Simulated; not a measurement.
System: MoPt₂, space group Immm (No. 71).

Input of the run:
```
crystal:
  lattice:
    - [-1.373072609, 1.9656977059, 4.1307961459]
    - [1.373072609, -1.9656977059, 4.1307961459]
    - [1.373072609, 1.9656977059, -4.1307961459]
  atoms:
    - { symbol: Mo, position: [0.0, 0.0, 0.0] }
    - { symbol: Pt, position: [0.3365111597, 0.3365111597, 0.0] }
    - { symbol: Pt, position: [0.6634888403, 0.6634888403, 0.0] }
basis:
  ecutwfc: 420
  ecutrho_ratio: 4
kpoints:
  mp_grid: { grid: [14, 14, 14] }
hamiltonian:
  xc: pbesol
scf:
  occupations: { method: methfessel_paxton, width: 0.2 }
output: {}
phonons:
  supercell: [2, 2, 2]
  qpath:
    path:
      - [[0.0, 0.0, 0.0], [0.5, 0.5, -0.5], [0.27762228, 0.72237772, -0.27762228]]
      - [[-0.27762228, 0.27762228, 0.27762228], [0.0, 0.0, 0.0], [0.30661167, -0.30661167, 0.30661167]]
      - [[0.69338833, 0.30661167, -0.30661167], [0.5, 0.5, -0.5]]
      - [[0.0, 0.0, 0.0], [0.0, 0.5, 0.0], [0.25, 0.25, 0.25], [0.5, 0.0, 0.0], [0.0, 0.0, 0.0], [0.0, 0.0, 0.5], [0.25, 0.25, 0.25]]
    npoints: 6
  electrical_resistivity: { mesh: [28, 28, 28], temperatures: [50, 100, 200, 300, 500] }
  superconductivity: { mesh: [28, 28, 28], eliashberg_equations: false }
```

Launched with:
```bash
dft run input.yaml --threads 8 --pin off --max-ram 15360MiB --backend cpu --events-out ev --progress --plain --runs-dir out
```

Computed with an electronic-structure code: plane-wave density functional theory, PAW datasets, Methfessel-Paxton smearing 0.2 eV: electron-phonon coupling from a displaced supercell and closed forms of the transition temperature against the Coulomb pseudopotential; spin fluctuations left out. Level: PBEsol, no spin polarisation.

PAW set soft_2; wave cutoff 420 eV; k mesh 14×14×14; supercell (2, 2, 2); fine mesh 28×28×28.

Describe the result: the Tc by McMillan and Tc by Allen–Dynes against Coulomb pseudopotential μ*. The Coulomb pseudopotential μ* takes the values 0.08, 0.10, 0.12, 0.13, 0.14, 0.16, 0.20.

The Tc by McMillan falls from 4.28 K at Coulomb pseudopotential μ* 0.08 to 0.65 K at 0.20. The Tc by Allen–Dynes falls from 4.41 K at Coulomb pseudopotential μ* 0.08 to 0.66 K at 0.20. The electron-phonon coupling λ is 0.575. The logarithmic mean phonon energy is 14.8 meV. The density of states at the Fermi level, per spin, is 0.926 1/eV/cell.

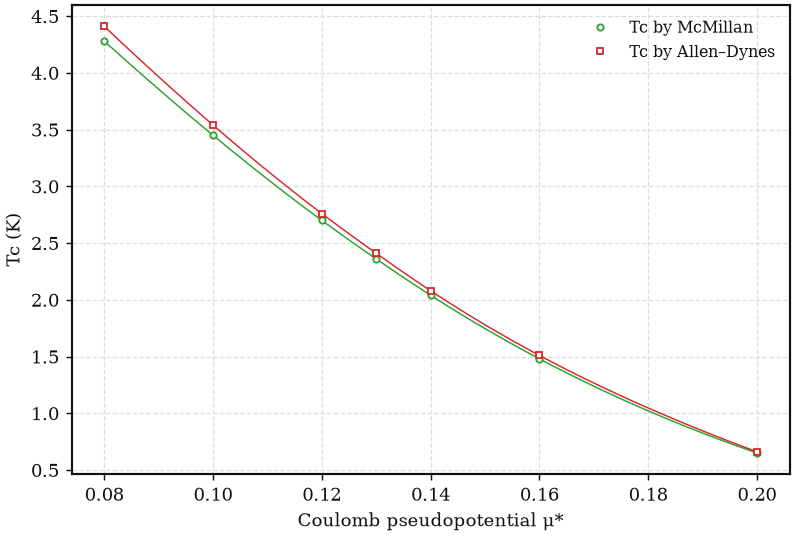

Note: no spin-orbit coupling, which matters for these elements; not converged in the fine mesh; small supercell, couplings not converged in it.

Timing: the PBEsol phonon run behind this needed 55 min (wall time) on 8 threads of Intel Xeon at 2.5 GHz (Skylake/Cascade Lake), with a peak memory of 10 GiB. The host was shared, and the program was a development build.
